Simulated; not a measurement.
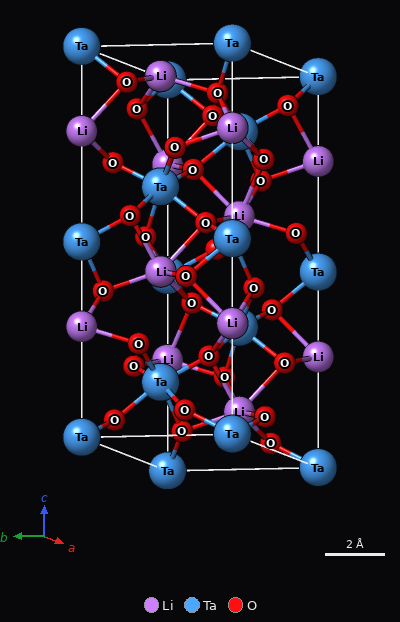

Fig. 1: The starting structure (ball-and-stick view of the cell 3 times as large as that of the calculation, set on its symmetry axes, seen at an oblique angle). Near neighbours in the crystal (not all of them lie inside the picture): Li has 6 O at 2.06 to 2.28 Å; Ta has 6 O at 1.91 to 2.07 Å; O has 2 Li at 2.06 to 2.28 Å and 2 Ta at 1.91 to 2.07 Å.

**Geometry relaxation, with input and output: LiTaO$_{3}$ (part 1 of 3)**

System: LiTaO$_{3}$ (R3c, 10 atoms in the cell).
Method: DFT, PBE, plane waves, PAW, spin-polarised.

The structure derives from an entry of the Crystallography Open Database.

Output
```
Warning: basis.ecutwfc = 300 eV is below the records' recommended 420 eV, and the density's cutoff is lower with it unless basis.ecutrho_ratio is high enough to keep the records' density cutoff: compare with a run at a higher cutoff
Warning: basis.ecutrho_ratio = 4 (ecutrho = 1200 eV) is below the records' recommended 1680 eV
Engine: dft, x86_64-unknown-linux-gnu
Pseudopotentials: kind: paw
Pseudopotential: Li, paw, valence charge 3, recommended cutoff 420 eV (normal), Li.paw
Pseudopotential: Ta, paw, valence charge 13, recommended cutoff 420 eV (normal), Ta.paw
Pseudopotential: O, paw, valence charge 6, recommended cutoff 420 eV (normal), O.paw
Functional definition: PBE
  parameter kappa = 0.804
  parameter beta = 0.06672455060314922
  exchange = pbe_x(kappa = kappa, mu = beta*pi^2/3)
  correlation = pbe_c(beta = beta)
Crystal: 10 atoms, lattice volume = 105.979 Å³
Basis set: ecut = 300 eV, 1261 PW (Γ), exchange–correlation on 64×64×64 points (8 copies of the dense FFT grid, shifted against one another)
Bands: 45, of which v1, the nominal top of the filled ones, is band 34 counted from 1 (33 counted from 0)
Symmetry: 6 space group operations
Space group: R3c (ITA 161), of the structure as read, at distance tolerance 4.7e-5 Å
Magnetic group: BNS 161.69 (UNI 1299), of the structure as read, at distance tolerance 4.7e-5 Å
k-points: 13 of 64 (time reversal used)
Non-local potential: Li, projectors of the file, l = 0: 3, l = 1: 2, l = 2: 1
Non-local potential: Ta, projectors of the file, l = 0: 3, l = 1: 2, l = 2: 2, l = 3: 1
Non-local potential: O, projectors of the file, l = 0: 2, l = 1: 2, l = 2: 1
PAW form: soft (Blöchl's): semilocal exchange-correlation on the pseudo side does not see the compensation charge
PAW one-centre angular grid: Li, 110 points (default); XC on 64 Gauss nodes
PAW one-centre angular grid: Ta, 590 points (default); XC on 64 Gauss nodes
PAW one-centre angular grid: O, 110 points (default); XC on 64 Gauss nodes
Initial density: superposition of atomic densities (chi_scale 0.1, normalization cell, long waves kept (reshape's long-wave potential 0.00 eV rms))
Starting moments: Σ|m| = 0.1 μB on 2 of 10 sites
Initial wavefunctions: pseudopotential atomic-orbital guess
Functional: x = pbe(κ = 0.804, μ = 0.2195149727645171), c = pbe(β = 0.06672455060314922)
SCF iter   1: F=—  HF=-23688.984056 eV  |F-HF|=—  |Δ(HF+E_count)|=         —  Δρ=3.32e-2 (↑3.29e-2 ↓3.32e-2)  dr2=3.53e0  dr2_m=5.72e-4  M=0.000 μB ∫|m|=0.035 μB  β_m=0.30  ethr=3.10e-3  ⟨swp⟩=6.4  Hψ=4770  notcnv=0  defer=2
Mixer restart at iter 1: flushing history
preconditioner: auto → Resta (q_TF=auto, 2.534 Å⁻¹)  ε∞=4.6  [insulator: Δε(μ)=4.129 eV  Ē_g=13.126 eV  σ=0.050 eV  W_gap=1.00  n_scr=26 (ndim 8)  ℏωp=25.0 eV  f_vac=0.000  D(μ)=0.00/eV (n_scr^D=0)  ε∞_Penn≈4.6]
spin=Collinear: Resta preconditioning applied to the charge; magnetization (m = ρ↑ − ρ↓) channel mixes plain (no charge-response kernel on spin).
SCF iter   2: F=—  HF=-23688.351020 eV  |F-HF|=—  |Δ(HF+E_count)|=   6.33e-1  Δρ=2.31e-2 (↑2.30e-2 ↓2.31e-2)  dr2=1.48e0  dr2_m=2.91e-4  M=0.000 μB ∫|m|=0.030 μB  β_m=0.55  ethr=3.10e-3  ⟨swp⟩=2.0  Hψ=1472  notcnv=0  defer=106
SCF iter   3: F=—  HF=-23687.990903 eV  |F-HF|=—  |Δ(HF+E_count)|=   3.60e-1  Δρ=6.45e-3 (↑6.45e-3 ↓6.43e-3)  dr2=1.47e-1  dr2_m=2.87e-5  M=0.000 μB ∫|m|=0.015 μB  β_m=0.63  ethr=2.18e-3  ⟨swp⟩=2.7  Hψ=1761  notcnv=0  defer=122
SCF iter   4: F=—  HF=-23687.991975 eV  |F-HF|=—  |Δ(HF+E_count)|=         —  Δρ=1.38e-3 (↑1.38e-3 ↓1.36e-3)  dr2=7.41e-3  dr2_m=9.58e-6  M=0.000 μB ∫|m|=0.004 μB  β_m=0.63  ethr=2.17e-4  ⟨swp⟩=3.0  Hψ=2114  notcnv=0  defer=122
Mixer restart at iter 4: flushing history
SCF iter   5: F=—  HF=-23687.995897 eV  |F-HF|=—  |Δ(HF+E_count)|=   3.92e-3  Δρ=7.49e-4 (↑7.49e-4 ↓7.45e-4)  dr2=2.78e-3  dr2_m=2.78e-6  M=0.000 μB ∫|m|=0.002 μB  β_m=0.82  ethr=1.09e-5  ⟨swp⟩=1.0  Hψ=1170  notcnv=0  defer=122
SCF iter   6: F=—  HF=-23687.998513 eV  |F-HF|=—  |Δ(HF+E_count)|=   2.62e-3  Δρ=1.17e-4 (↑1.13e-4 ↓1.17e-4)  dr2=7.50e-5  dr2_m=1.62e-8  M=0.000 μB ∫|m|=0.000 μB  β_m=0.91  ethr=4.09e-6  ⟨swp⟩=2.0  Hψ=1656  notcnv=0  defer=122
SCF iter   7: F=—  HF=-23687.998639 eV  |F-HF|=—  |Δ(HF+E_count)|=   1.26e-4  Δρ=7.56e-5 (↑7.56e-5 ↓7.18e-5)  dr2=1.96e-5  dr2_m=4.23e-9  M=0.000 μB ∫|m|=0.000 μB  β_m=0.78  ethr=1.10e-7  ⟨swp⟩=2.0  Hψ=1791  notcnv=0  defer=122
SCF iter   8: F=—  HF=-23687.998639 eV  |F-HF|=—  |Δ(HF+E_count)|=   7.59e-7  Δρ=1.77e-5 (↑1.68e-5 ↓1.77e-5)  dr2=1.15e-6  dr2_m=2.21e-9  M=0.000 μB ∫|m|=0.000 μB  β_m=0.89  ethr=2.88e-8  ⟨swp⟩=2.0  Hψ=1678  notcnv=0  defer=122
SCF iter   9: F=—  HF=-23687.998640 eV  |F-HF|=—  |Δ(HF+E_count)|=   1.73e-6  Δρ=3.94e-6 (↑3.94e-6 ↓3.82e-6)  dr2=6.60e-8  dr2_m=6.77e-11  M=0.000 μB ∫|m|=0.000 μB  β_m=0.94  ethr=1.70e-9  ⟨swp⟩=2.0  Hψ=1730  notcnv=0  defer=122
SCF iter  10: F=-23687.998640 eV  HF=-23687.998640 eV  |F-HF|=4.07e-10  |Δ(HF+E_count)|=   8.19e-8  Δρ=1.00e-6 (↑1.00e-6 ↓9.90e-7)  dr2=5.03e-9  dr2_m=1.32e-12  M=0.000 μB ∫|m|=0.000 μB  ethr=9.71e-11  ⟨swp⟩=8.6  Hψ=4630  notcnv=0
WARN: the starting moments were not kept: the SCF closed with an absolute magnetisation of 7.1e-7 μB, where they sum to 0.1 μB in size (2 sites). That is at most 0.1 of that sum. Measured as dr2_m measures the in/out step, that magnetisation stands 2.5e-14 eV from none, at or under the dr2_threshold of 1.0e-7 eV: it is no larger than a step whose dr2_m would equal this threshold. The system may hold no moment; this SCF shows only that its start led to no more than that. To try another start: raise the starting moments (crystal.atoms[].spin, magnetization.per_species, magnetization.initial_magnetization, or on a non-collinear deck that types none of these the spinor_matrix: blocks that start its atoms; where the total moment is fixed, keep their sum and leave initial_magnetization as it is; typed ones take the place of any that the run laid by itself, positive ones on a crystal's lanthanoids without a Hubbard term where scf.initial_density.shell_occupations: [] is typed) or, if the notice of its spin-set hold's release reads "site moments contracting" or "site moments show no strong build", lengthen the hold (scf.mixing.spin_hold: { on: { confirm: 4 } }). Each may lead to a state that holds a moment. A second SCF, from the converged charge density, with the starting moments and any scf.initial_density.shell_occupations laid on it anew, would have followed, and was not run: the deck does not ask for one (magnetization.retry_lost_moments is false, the default). To let it run, set magnetization.retry_lost_moments: true and run the deck again, where that key's refused combinations let it; where memory then withholds it, that run's warning says so.
SCF 1 converged in 10 iterations: F = -23687.998640 eV  dr2 = 5.03e-9
  greatest PAW one-centre occupation: 0.999 electrons in one spin orbital (limit 2), on the Li atom at site 1 (counted from 0), in its partial waves of l = 0
relax step   1: F+E_penalty+E_count = -23687.99864044 eV  Δ(F+E_penalty+E_count) = +0.000e0 eV  max|allowed force component| = 2.283e-1 eV/Å  Δτ_max = 0.0000 Å  P = +4.587 GPa  Ω = 105.979 Å³  fix = [volume]  reactions: volume +4.587 GPa  (10 SCF iters, dr2 threshold 1.00e-7 eV, accepted)
Initial density: handed on by an earlier stage of this run
Starting moments: Σ|m| = 0.1 μB on 2 of 10 sites; this step starts from the density that it was given
Initial wavefunctions: those handed on with the density
iter 1 solved again at ethr=3.35e-6 eV; its pass at ethr=3.10e-3 eV (dr2=2.28e-3 eV) is discarded
SCF iter   1: F=—  HF=-23688.008748 eV  |F-HF|=—  |Δ(HF+E_count)|=         —  Δρ=9.91e-4 (↑9.91e-4 ↓9.91e-4)  dr2=2.33e-3  dr2_m=8.64e-9  M=0.000 μB ∫|m|=0.000 μB  β_m=0.65  ethr=3.35e-6  ⟨swp⟩=2.0  Hψ=5328  notcnv=0
preconditioner: auto → Resta (q_TF=auto, 2.534 Å⁻¹)  ε∞=4.8  [insulator: Δε(μ)=3.889 eV  Ē_g=12.848 eV  σ=0.050 eV  W_gap=1.00  n_scr=26 (ndim 8)  ℏωp=25.0 eV  f_vac=0.021  D(μ)=0.00/eV (n_scr^D=0)  ε∞_Penn≈4.8]
spin=Collinear: Resta preconditioning applied to the charge; magnetization (m = ρ↑ − ρ↓) channel mixes plain (no charge-response kernel on spin).
SCF iter   2: F=—  HF=-23688.009011 eV  |F-HF|=—  |Δ(HF+E_count)|=   2.63e-4  Δρ=4.35e-4 (↑4.35e-4 ↓4.35e-4)  dr2=7.03e-4  dr2_m=1.52e-9  M=0.000 μB ∫|m|=0.000 μB  β_m=0.53  ethr=3.35e-6  ⟨swp⟩=2.0  Hψ=1669  notcnv=0
SCF iter   3: F=—  HF=-23688.009392 eV  |F-HF|=—  |Δ(HF+E_count)|=   3.81e-4  Δρ=2.29e-4 (↑2.29e-4 ↓2.29e-4)  dr2=2.83e-4  dr2_m=4.33e-10  M=0.000 μB ∫|m|=0.000 μB  β_m=0.77  ethr=1.03e-6  ⟨swp⟩=2.5  Hψ=1586  notcnv=0
SCF iter   4: F=—  HF=-23688.009513 eV  |F-HF|=—  |Δ(HF+E_count)|=   1.21e-4  Δρ=5.74e-5 (↑5.74e-5 ↓5.74e-5)  dr2=1.34e-5  dr2_m=2.10e-11  M=0.000 μB ∫|m|=0.000 μB  β_m=0.88  ethr=4.16e-7  ⟨swp⟩=2.0  Hψ=1774  notcnv=0
SCF iter   5: F=—  HF=-23688.009517 eV  |F-HF|=—  |Δ(HF+E_count)|=   4.02e-6  Δρ=1.82e-5 (↑1.82e-5 ↓1.82e-5)  dr2=1.70e-6  dr2_m=4.91e-13  M=0.000 μB ∫|m|=0.000 μB  β_m=0.94  ethr=1.97e-8  ⟨swp⟩=2.6  Hψ=1882  notcnv=0
SCF iter   6: F=—  HF=-23688.009521 eV  |F-HF|=—  |Δ(HF+E_count)|=   3.52e-6  Δρ=6.35e-6 (↑6.35e-6 ↓6.35e-6)  dr2=2.01e-7  dr2_m=3.52e-13  M=0.000 μB ∫|m|=0.000 μB  β_m=0.97  ethr=2.50e-9  ⟨swp⟩=2.0  Hψ=1952  notcnv=0
SCF iter   7: F=-23688.009521 eV  HF=-23688.009521 eV  |F-HF|=2.50e-8  |Δ(HF+E_count)|=   1.75e-7  Δρ=2.31e-6 (↑2.31e-6 ↓2.30e-6)  dr2=3.11e-8  dr2_m=1.87e-14  M=0.000 μB ∫|m|=0.000 μB  ethr=2.95e-10  ⟨swp⟩=2.9  Hψ=3551  notcnv=0
the starting moments were not kept: the SCF closed with an absolute magnetisation of 1.4e-7 μB, where they sum to 0.1 μB in size (2 sites). That is at most 0.1 of that sum. Measured as dr2_m measures the in/out step, that magnetisation stands 2.3e-15 eV from none, at or under the dr2_threshold of 1.0e-6 eV: it is no larger than a step whose dr2_m would equal this threshold.
SCF 2 converged in 7 iterations: F = -23688.009521 eV  dr2 = 3.11e-8
[... from here on the iterations of each SCF are left out, up to the last one ...]
relax step   2: F+E_penalty+E_count = -23688.00952111 eV  Δ(F+E_penalty+E_count) = -1.088e-2 eV  max|allowed force component| = 7.090e-2 eV/Å  Δτ_max = 0.0146 Å  P = +3.182 GPa  Ω = 105.979 Å³  energy of the carried Pulay correction = -1.080e-14 eV  fix = [volume]  reactions: volume +3.182 GPa  (7 SCF iters, dr2 threshold 1.00e-6 eV, accepted)
Basis set: ecut = 300 eV, 1249 PW (Γ), exchange–correlation on 64×64×64 points (8 copies of the dense FFT grid, shifted against one another)
preconditioner: auto → Resta (q_TF=auto, 2.534 Å⁻¹)  ε∞=4.8  [insulator: Δε(μ)=3.864 eV  Ē_g=12.811 eV  σ=0.050 eV  W_gap=1.00  n_scr=26 (ndim 8)  ℏωp=25.0 eV  f_vac=0.021  D(μ)=0.00/eV (n_scr^D=0)  ε∞_Penn≈4.8]
spin=Collinear: Resta preconditioning applied to the charge; magnetization (m = ρ↑ − ρ↓) channel mixes plain (no charge-response kernel on spin).
the starting moments were not kept: the SCF closed with an absolute magnetisation of 5.8e-8 μB, where they sum to 0.1 μB in size (2 sites). That is at most 0.1 of that sum. Measured as dr2_m measures the in/out step, that magnetisation stands 2.1e-16 eV from none, at or under the dr2_threshold of 1.0e-6 eV: it is no larger than a step whose dr2_m would equal this threshold.
SCF 3 converged in 7 iterations: F = -23688.010064 eV  dr2 = 3.24e-8
relax step   3: F+E_penalty+E_count = -23688.01006446 eV  Δ(F+E_penalty+E_count) = -5.433e-4 eV  max|allowed force component| = 4.068e-2 eV/Å  Δτ_max = 0.0106 Å  P = +2.222 GPa  Ω = 105.979 Å³  energy of the carried Pulay correction = -2.699e-15 eV  fix = [volume]  reactions: volume +2.222 GPa  (7 SCF iters, dr2 threshold 1.00e-6 eV, accepted)
preconditioner: auto → Resta (q_TF=auto, 2.534 Å⁻¹)  ε∞=4.8  [insulator: Δε(μ)=3.824 eV  Ē_g=12.842 eV  σ=0.050 eV  W_gap=1.00  n_scr=26 (ndim 8)  ℏωp=25.0 eV  f_vac=0.020  D(μ)=0.00/eV (n_scr^D=0)  ε∞_Penn≈4.8]
spin=Collinear: Resta preconditioning applied to the charge; magnetization (m = ρ↑ − ρ↓) channel mixes plain (no charge-response kernel on spin).
the starting moments were not kept: the SCF closed with an absolute magnetisation of 1.7e-7 μB, where they sum to 0.1 μB in size (2 sites). That is at most 0.1 of that sum. Measured as dr2_m measures the in/out step, that magnetisation stands 2.9e-15 eV from none, at or under the dr2_threshold of 1.0e-6 eV: it is no larger than a step whose dr2_m would equal this threshold.
SCF 4 converged in 6 iterations: F = -23688.010627 eV  dr2 = 2.46e-8
relax step   4: F+E_penalty+E_count = -23688.01062663 eV  Δ(F+E_penalty+E_count) = -5.622e-4 eV  max|allowed force component| = 6.343e-2 eV/Å  Δτ_max = 0.0117 Å  P = +2.618 GPa  Ω = 105.979 Å³  energy of the carried Pulay correction = +1.350e-13 eV  fix = [volume]  reactions: volume +2.618 GPa  (6 SCF iters, dr2 threshold 1.00e-6 eV, accepted)
preconditioner: auto → Resta (q_TF=auto, 2.534 Å⁻¹)  ε∞=4.8  [insulator: Δε(μ)=3.866 eV  Ē_g=12.838 eV  σ=0.050 eV  W_gap=1.00  n_scr=26 (ndim 8)  ℏωp=25.0 eV  f_vac=0.020  D(μ)=0.00/eV (n_scr^D=0)  ε∞_Penn≈4.8]
spin=Collinear: Resta preconditioning applied to the charge; magnetization (m = ρ↑ − ρ↓) channel mixes plain (no charge-response kernel on spin).
the starting moments were not kept: the SCF closed with an absolute magnetisation of 1.2e-7 μB, where they sum to 0.1 μB in size (2 sites). That is at most 0.1 of that sum. Measured as dr2_m measures the in/out step, that magnetisation stands 7.9e-16 eV from none, at or under the dr2_threshold of 2.5e-7 eV: it is no larger than a step whose dr2_m would equal this threshold.
SCF 5 converged in 6 iterations: F = -23688.012222 eV  dr2 = 1.30e-8
```

Cost: the run behind this (10 atoms in its input) took 89 s on 2 threads of Intel Xeon at 2.5 GHz (Skylake/Cascade Lake), with a peak memory of 0.4 GiB. Command: `dft run input.yaml --threads 2 --pin off --max-ram 5120MiB --backend cpu --events-out ev --progress --plain --runs-dir out`. The host was shared, so the time is rough. The program was a development build.
